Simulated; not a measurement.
# MoS2: 8 runs along one coordinate

System: MoS2 (6 atoms in the cell).
Method: DFT PBE+D3(BJ), scalar-relativistic, plane waves, PAW, no spin polarisation.

The 8 runs differ only in the geometry, by a shift of atoms along one path in a fixed cell. The shift s is measured from run 5: Mo1 moves along the Cartesian direction (1.00, 0.00, 0.00), and Mo2, S3, S4, S5 and S6 with it in fixed proportion. The structure derives from an entry of the Crystallography Open Database.

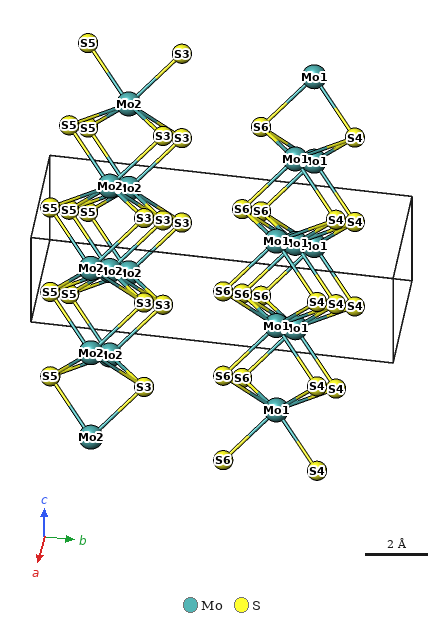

Figure 1. The structure of run 5 (ball-and-stick view of the cell of the calculation, set on other vectors, repeated 3 × 1 × 3, seen at an oblique angle; atoms are numbered from 1 in the order of the input). An atom can appear more than once, as a periodic image.

## Input of run 5
```yaml
crystal:
  lattice:
    - [3.1493511256, 0.0, 0.0]
    - [-1.5746755628, 2.7274180802, 0.0]
    - [0.0, 0.0, 12.090753884]
  atoms:
    - { symbol: Mo, position: [0.3809621921, 0.6666666667, 0.25] }
    - { symbol: Mo, position: [0.6190378079, 0.3333333333, 0.75] }
    - { symbol: S, position: [0.2860296658, 0.6666666667, 0.6204905688] }
    - { symbol: S, position: [0.7139703342, 0.3333333333, 0.1204905688] }
    - { symbol: S, position: [0.2860296658, 0.6666666667, 0.8795094312] }
    - { symbol: S, position: [0.7139703342, 0.3333333333, 0.3795094312] }
basis:
  ecutwfc: 420
kpoints:
  mp_grid: { grid: [12, 12, 4] }
hamiltonian:
  xc: pbe
  dispersion: d3bj
scf:
  occupations: { method: gaussian, width: 0.05 }
output:
  forces: true
  stress: true
  eigenvalues: true
```

Command:
```bash
dft run input.yaml --threads 2 --pin off --max-ram 5120MiB --backend cpu --events-out ev --progress --plain --runs-dir out
```

Run 3 differs from it as follows:
```diff
-    - { symbol: Mo, position: [0.3809621921, 0.6666666667, 0.25] }
-    - { symbol: Mo, position: [0.6190378079, 0.3333333333, 0.75] }
-    - { symbol: S, position: [0.2860296658, 0.6666666667, 0.6204905688] }
-    - { symbol: S, position: [0.7139703342, 0.3333333333, 0.1204905688] }
-    - { symbol: S, position: [0.2860296658, 0.6666666667, 0.8795094312] }
-    - { symbol: S, position: [0.7139703342, 0.3333333333, 0.3795094312] }
+    - { symbol: Mo, position: [0.3492096196, 0.6666666667, 0.25] }
+    - { symbol: Mo, position: [0.6507903804, 0.3333333333, 0.75] }
+    - { symbol: S, position: [0.3175654441, 0.6666666667, 0.6204905688] }
+    - { symbol: S, position: [0.6824345559, 0.3333333333, 0.1204905688] }
+    - { symbol: S, position: [0.3175654441, 0.6666666667, 0.8795094312] }
+    - { symbol: S, position: [0.6824345559, 0.3333333333, 0.3795094312] }
```

## Results, with one run withheld

```csv
run,shift s of Mo1 (Å),"free energy per atom, from the lowest run given (meV)",pressure (GPa),gap on the mesh (eV),force along the path (eV/Å)
1,−0.5500,15.68,0.56,0.74,0.415
2,−0.3500,3.57,0.15,0.77,0.277
3,−0.1000,?,?,?,?
4,−0.0500,0.00,0.03,0.78,−0.147
5,0.0000,1.51,0.08,0.78,−0.215
6,0.1000,6.10,0.24,0.76,−0.330
7,0.1500,9.04,0.34,0.76,−0.372
8,0.2000,12.27,0.45,0.75,−0.401
```

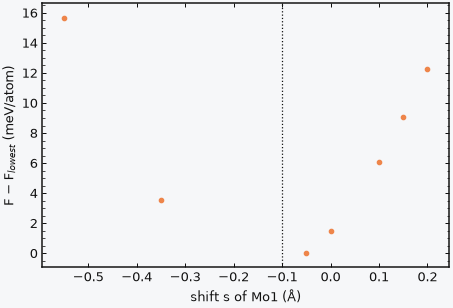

Figure 2. Free energy per atom of the runs given; the dotted line marks run 3.

Fit the runs given and predict run 3.

A cubic polynomial in the coordinate, fitted to the 7 runs given, misses them by at most 0.23 meV per atom. With x = s + 0.0714, it reads F = −0.17882 + 16.326 x + 108.68 x² + 10.862 x³ (meV per atom). At run 3 it gives −0.56 meV per atom, and the run itself gives −0.93. The slope of the fit gives a force −dF/ds of −0.061 eV/Å along the path (summed over the atoms that move), and the printed forces give −0.075 eV/Å. The fit has its minimum at s = −0.1474 Å. The gap on the mesh lies between 0.74 eV (run 1) and 0.78 eV (run 3); run 3 has 0.78 eV. These are gaps of this functional on this mesh, which can miss the band edges; they aren't the measured gap.

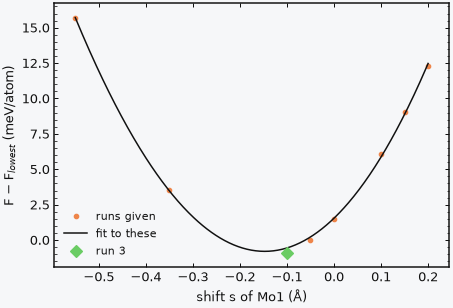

Figure 3. The fit and the withheld run.

## Output, shortened to warnings, some set-up lines, iterations and results (run 3)
```
Basis set: ecut = 420 eV, 2009 PW (Γ), exchange–correlation on 48×48×162 points (8 copies of the dense FFT grid, shifted against one another)
Symmetry: 4 space group operations
k-points: 222 of 576
Initial density: superposition of atomic densities (neutral atoms: chi_scale 0, normalization atom), corrected by the library's trained network
[...]
SCF iter   1: F=—  HF=-13528.083512 eV  |F-HF|=—  |Δ(HF+E_count)|=         —  Δρ=5.68e-3  dr2=9.18e-3  ethr=1.77e-3  ⟨swp⟩=6.7  Hψ=31165  notcnv=0
SCF iter   2: F=—  HF=-13528.091519 eV  |F-HF|=—  |Δ(HF+E_count)|=   8.01e-3  Δρ=3.23e-3  dr2=2.75e-3  ethr=1.77e-5  ⟨swp⟩=2.1  Hψ=13092  notcnv=0
SCF iter   3: F=—  HF=-13528.096140 eV  |F-HF|=—  |Δ(HF+E_count)|=   4.62e-3  Δρ=2.07e-4  dr2=6.06e-5  ethr=5.28e-6  ⟨swp⟩=2.0  Hψ=10142  notcnv=0
SCF iter   4: F=—  HF=-13528.096156 eV  |F-HF|=—  |Δ(HF+E_count)|=   1.60e-5  Δρ=7.67e-5  dr2=7.80e-6  ethr=1.17e-7  ⟨swp⟩=2.9  Hψ=12803  notcnv=0
SCF iter   5: F=—  HF=-13528.096159 eV  |F-HF|=—  |Δ(HF+E_count)|=   2.93e-6  Δρ=1.31e-5  dr2=1.42e-7  ethr=1.50e-8  ⟨swp⟩=2.0  Hψ=9812  notcnv=0
SCF iter   6: F=-13528.096160 eV  HF=-13528.096160 eV  |F-HF|=2.99e-9  |Δ(HF+E_count)|=   1.05e-7  Δρ=3.36e-6  dr2=1.39e-8  ethr=1.92e-10  ⟨swp⟩=7.8  Hψ=29645  notcnv=0
SCF 1 converged in 6 iterations: F = -13528.096160 eV  dr2 = 1.39e-8
SCF converged after 6 iterations
Free energy (F): -13528.096160 eV
Harris-Foulkes:  -13528.096160 eV  (|F-HF|=2.99e-9)
Internal energy: -13528.096160 eV  (E = F + TS)
E sigma→0 (E₀):  -13528.096160 eV
Fermi energy:    11.859391 eV
--- Per-component energies (eV) ---
  E_band       = -286.812485
  E_kinetic    = 1314.464010
  E_local      = -3761.327646  (includes V_loc(G=0)·N_el)
  E_nonlocal   = 398.554156
  E_hartree    = 1439.907163
  E_xc         = -758.060229
  E_vxc        = -811.467804  (∫ρ·V_xc dr)
  E_paw        = -8803.189980  (= ΣΔE_a)
  E_vpaw       = -306.845392  (= ΣTr[D̂ρ^β])
  E_aug_tail   = 0.000081  (compensation charges beyond the density's cutoff)
  E_ewald      = -3355.818252
  E_disp       = -2.625463  (pairwise vdW)
  E_smearing   = -0.000000  (= −TS)
  E_closure    = 0.000000  (closes the sum)
  Σ components = -13528.096160   (vs F -13528.096160, Δ=0.00e0)
--- Forces (eV/Å), atoms counted from 1 ---
  atom   1  Mo    -0.02248437    -0.00065737    -0.00000000
  atom   2  Mo     0.02248437     0.00065737     0.00000000
  atom   3  S      0.00744796     0.00134886     0.00290264
  atom   4  S     -0.00744796    -0.00134886     0.00290264
  atom   5  S      0.00744796     0.00134886    -0.00290264
  atom   6  S     -0.00744796    -0.00134886    -0.00290264
  max |Σ_I F_I| component: 2.60e-18 eV/Å
--- Stress (GPa, compression-positive) ---
       -0.007343       0.033146      -0.000000
        0.033146      -0.000093      -0.000000
       -0.000000      -0.000000       0.008122
  P = ⅓ Tr σ = 0.0002 GPa (0.002 kbar)
```

Run times: 8 timed runs behind this (PBE+D3(BJ) single point; inputs of 6 atoms) needed 16 to 17 s of wall time each (median 16 s), on 2 threads of Intel Xeon Platinum 8259CL (Skylake/Cascade Lake). The hosts were shared with other jobs. The program was a development build.
